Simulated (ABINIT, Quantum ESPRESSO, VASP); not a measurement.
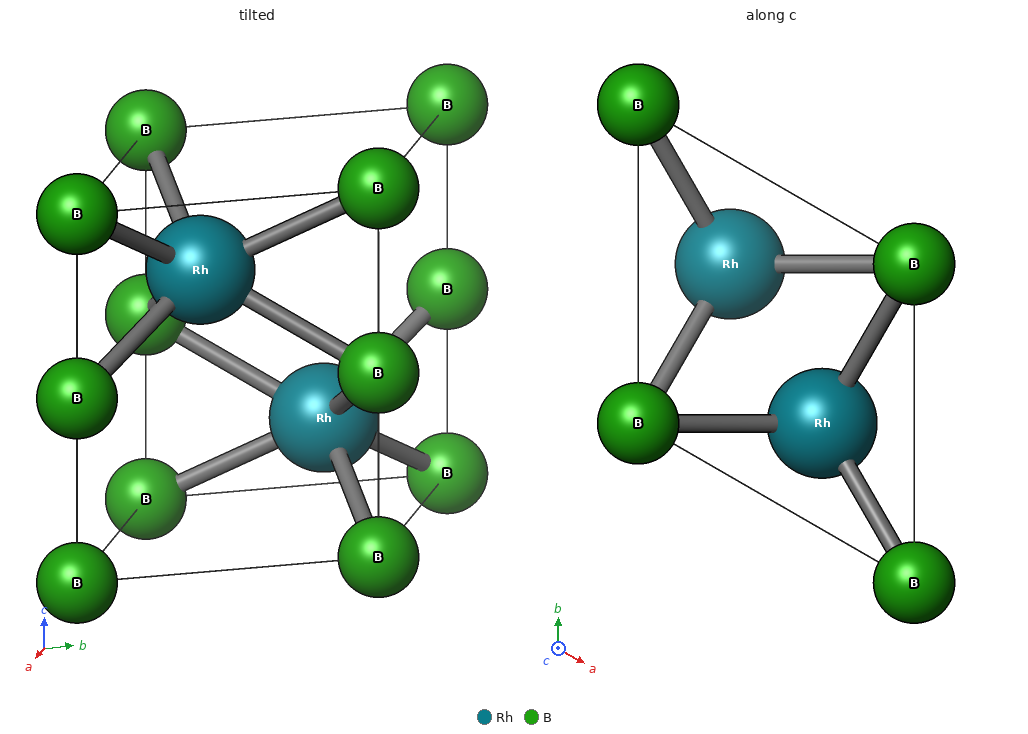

BRh, anti-NiAs type, space group P6₃/mmc (No. 194), a = 3.377 Å, b = 3.377 Å, c = 4.096 Å, α = 90.00°, β = 90.00°, γ = 120.00° (10.11 Å³/atom). This ball-and-stick model is shown slightly off an axis and along the c axis. The lines enclose the conventional unit cell; boundary atoms appear with their images. The cell is a structure listed in the Materials Project. It needn't be the stable form of this composition.

The cell was scaled uniformly, at fixed shape and fractional positions, in three programs or potential sets. Alike in all runs: functional PBE; k mesh 9 × 9 × 7 on the run's cell of 4 atoms; occupations fermi-dirac, width 0.05 eV; no spin polarisation; no spin-orbit coupling.

Energies from Quantum ESPRESSO (SSSP 1.3 efficiency):

| volume (Å³/atom) | E − E(lowest point) (meV/atom) |
| --- | --- |
| 9.506 | 48.47 |
| 9.708 | 23.44 |
| 9.911 | 7.62 |
| 10.113 | 0.10 |
| 10.315 | 0.00 |
| 10.517 | 6.55 |
| 10.720 | 19.10 |

**Fit a third-order Birch-Murnaghan equation of state to these points.**

V0 = 10.22 Å³/atom, B0 = 281 GPa and B0′ = 4.5. V0 lies 1.0 % above the volume of the cell as given.

The same fit in all programs:

| program | V0 (Å³/atom) | B0 (GPa) | B0′ |
| --- | --- | --- | --- |
| Quantum ESPRESSO (SSSP 1.3 efficiency) | 10.22 | 281 | 4.5 |
| VASP (PBE potentials, release 64 Rh_pv, B) | 10.24 | 281 | 4.5 |
| ABINIT (JTH PAW PBE v2.0) | ? | ? | ? |

**What does ABINIT (JTH PAW PBE v2.0) give?**

V0 = 10.24 Å³/atom, B0 = 282 GPa and B0′ = 4.2. The other rows span 10.22 to 10.24 Å³/atom and 281 to 281 GPa.

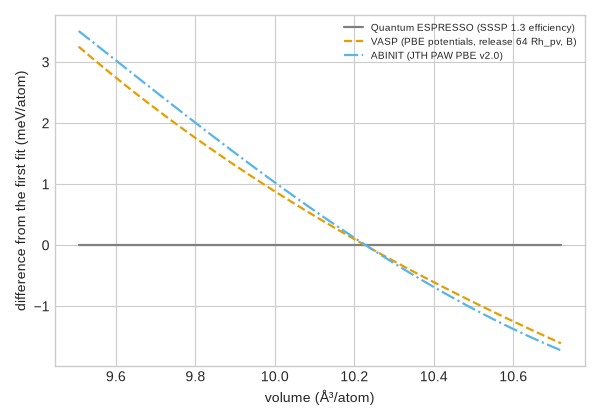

Each fitted curve, counted from its own minimum, less that of Quantum ESPRESSO (SSSP 1.3 efficiency). With one functional throughout, the spread comes from potentials, basis sets and numerical settings; B0′ is uncertain by a few tenths over so narrow a range.

Caveat: the cell was scaled at fixed shape and fractional positions, which overstates the stiffness of a crystal with free parameters, most of all of layers and chains.

Wall time of the runs with 4 atoms in the input: PBE equation of state in Quantum ESPRESSO, 3.5 min on one thread of Arm Neoverse V2. The times give a sense of scale. The hosts were shared, so the times are rough. The version of Quantum ESPRESSO was 7.5.
